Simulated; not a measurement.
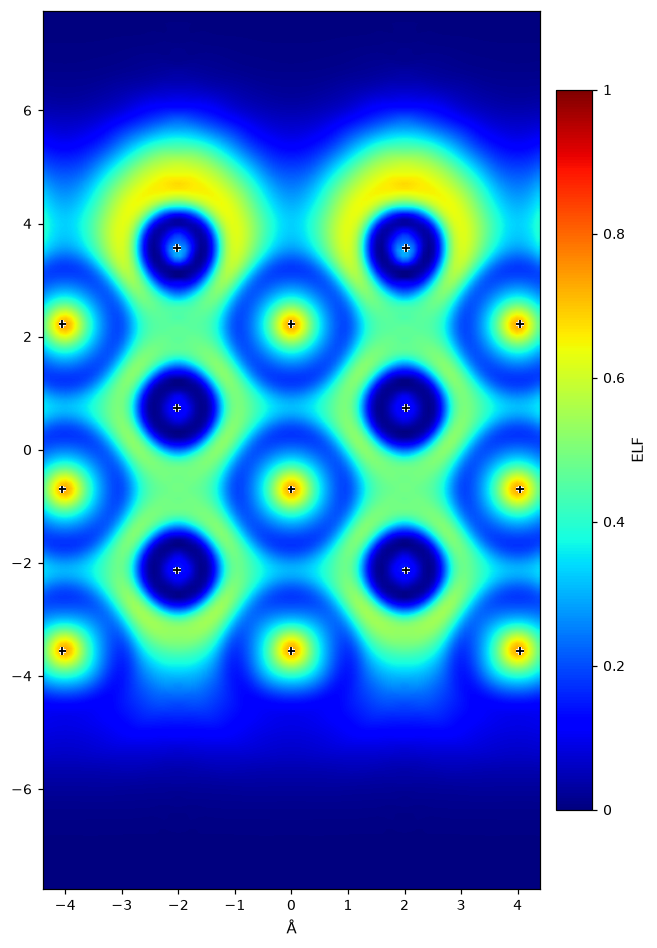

The ELF on a plane through atoms (crosses mark nuclei in the plane).

Theory: DFT PBEsol, scalar-relativistic, plane waves, PAW.

Candidates:
A. InGaP2, a = 4.00 Å, b = 4.00 Å, c = 19.69 Å, α = 90.00°, β = 90.00°, γ = 120.00°. Space group R3m; a cell that goes back to a database of computed crystals (as listed there, or changed since), not necessarily the ambient phase.
B. AlNi (slab), a = 2.86 Å, b = 2.86 Å, c = 24.16 Å, α = 90.00°, β = 90.00°, γ = 90.00°. Relaxed with some atoms or directions held in place (force components of up to 1.0 eV/Å remain); computed without spin polarisation.

Which system is this?

Candidate B: AlNi on the (110) plane of the calculation cell, a cut from vacuum to vacuum, which holds Ni and Al. Al–Ni (2.43 Å): the ELF is about 0.40 at the midpoint. Al–Al (2.83 Å): the ELF is about 0.45 at the midpoint.

Wall times: PBEsol single point (4 atoms), 51 s on 2 threads of Intel Xeon at 2.5 GHz (Skylake/Cascade Lake); PBEsol relaxation (6 atoms), 55 s on 2 threads of Arm Neoverse V2. This isn't a like-for-like benchmark. The hosts were shared with other jobs. The program was a development build.
